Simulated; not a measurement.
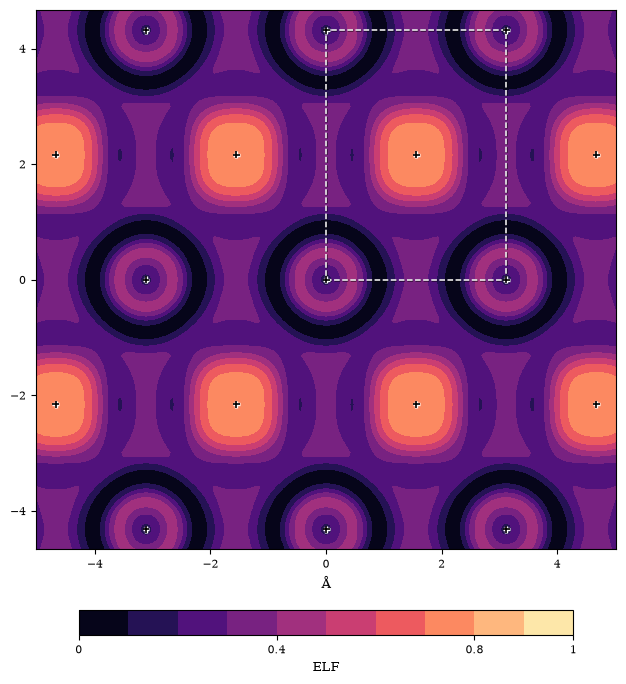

The ELF on a plane through atoms (crosses mark nuclei in the plane).

All numbers below come from DFT PBEsol, scalar-relativistic, plane waves, PAW.

Candidates:
A. MgRh, a = 3.12 Å, b = 3.12 Å, c = 2.99 Å, α = 90.00°, β = 90.00°, γ = 90.00°. Space group P4/mmm; changed on purpose from its base cell (uniaxial strain along c, a, b and atoms relaxed: -3.0 %); computed without spin polarisation.
B. Ca$_{2}$Bi, a = 4.78 Å, b = 4.78 Å, c = 16.82 Å, α = 90.00°, β = 90.00°, γ = 90.00°. Space group I4/mmm.

Q: Which candidate gave the map?

A: Candidate A: MgRh on the (011) plane of the conventional cell, which holds Mg and Rh. Mg–Rh (2.66 Å): the ELF is about 0.30 at the midpoint; no localised pair shows between them.

Timing: of two timed runs behind this (PBEsol cell relaxation), the shorter took 49 s of wall time and the longer 2.1 min, on one thread of Arm Neoverse V1 or Intel Xeon 6975P-C (Granite Rapids). Shared hosts; development build.
